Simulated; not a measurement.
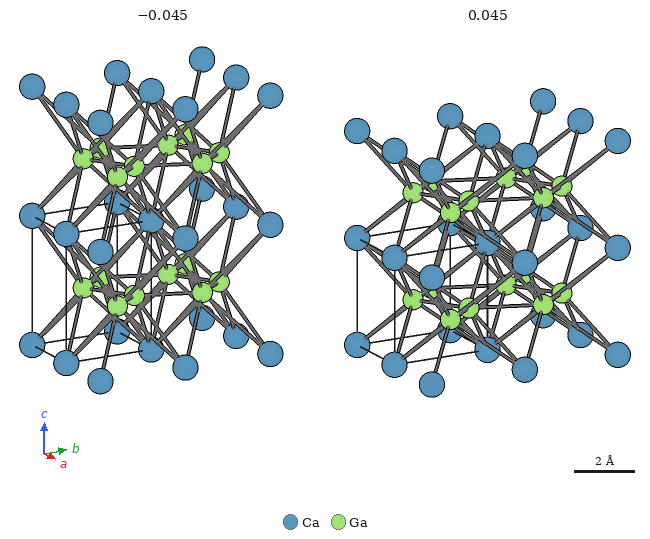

Solid CaGa2 (set up in P6/mmm), under biaxial strain in the a–b plane (c relaxed, atoms fixed by symmetry), with energies (extrapolated to zero smearing) counted from the relaxed crystal, which is the row at zero. The picture shows the first and the last member. Style: ball-and-stick. Shown: the cell of the calculation, repeated 2 × 2 × 2 with one cell outlined, slightly off an axis.

Computed with an electronic-structure code: DFT PBEsol, scalar-relativistic, plane waves, PAW. Set-up: plane-wave cutoff 420 eV; k-point mesh 12 × 12 × 10; occupations gaussian; smearing width 0.1 eV; no spin polarisation; force threshold 0.008 eV/Å.

```csv
strain,energy (meV/atom),a (Å),c (Å)
−0.045,24.75,4.119,4.391
−0.03,11.05,4.184,4.311
−0.015,3.39,4.249,4.154
0.0,0.00,4.314,3.995
0.015,?,?,?
0.03,10.85,4.443,3.736
0.045,20.44,4.508,3.636
```

Q: Estimate the missing row from the others, and compare with the calculation.

A: A parabola through three neighbouring rows (−0.015, 0.0, 0.03) gives, with Lagrange weights, (−0.3333)(3.39) + (1.0000)(0.00) + (0.3333)(10.85) = 2.49 meV/atom. The calculation gives 3.35 meV/atom (a = 4.378 Å, c = 3.872 Å). The estimate is 0.86 meV/atom too low. From the first member to the last: Ga–Ga 2.378 → 2.602 Å, Ca–Ga 3.237 → 3.175 Å.

The whole series:

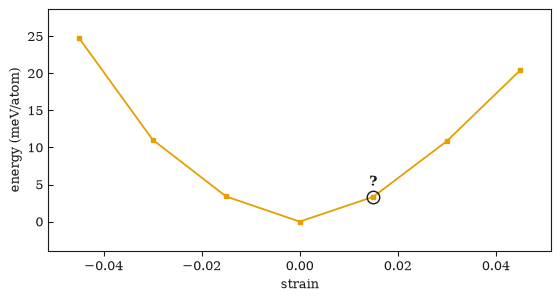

Wall-clock times with 3 atoms in the input, where recorded: PBEsol single point, 10 s; PBEsol cell relaxation (6 runs), 69 s to 2 min each. They ran on one thread (processor not recorded). The times give a sense of scale, and aren't a controlled comparison. The program was a development build.
